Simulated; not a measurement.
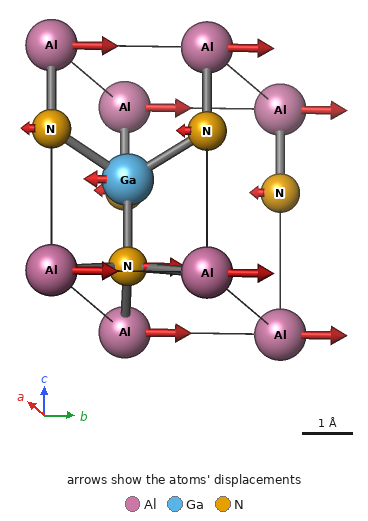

The lowest optical mode of crystalline AlGaN₂, space group P3m1 (No. 156), at the zone centre. The red arrows are the displacements of the atoms (eigenvector over the root of the mass), of arbitrary overall length and sign. The picture is a ball-and-stick view of the cell of the calculation, seen from a free direction.

Computed with an electronic-structure code, DFT PBE, scalar-relativistic, plane waves, PAW. Settings: plane-wave cutoff 420 eV; k-point mesh 12 × 12 × 6; occupations fixed; no spin polarisation.

Frequencies are those without the non-analytic (LO–TO) term.

**Is this crystal at a minimum with respect to the drawn distortion?**

Yes: this softest mode has a real frequency, and so have all others here. That speaks for this wave vector alone: the rest of the zone isn't judged here. This is the E mode (doubly degenerate; one member of the set is drawn) at 5.46 THz, the lowest optical level, infrared- and Raman-active by symmetry. The Al and N (1c) sublattices move against the Ga and N (1a) sublattices, along b; it mainly bends the Al–N, Ga–N bonds; the kinetic energy is shared as Al 46 %, Ga 31 %, N 23 %. Its infrared intensity is 0.054 (D/Å)²/amu for the set.

Cost: the PBE phonon run behind this took 7.4 min on one thread of Intel Xeon 6975P-C (Granite Rapids), with a peak memory of 1.5 GiB. Command: `dft run input.yaml --threads 1 --pin off --max-ram 2560MiB --backend cpu --events-out ev --progress --plain --runs-dir out`. The host was shared with other jobs. The program was a development build.
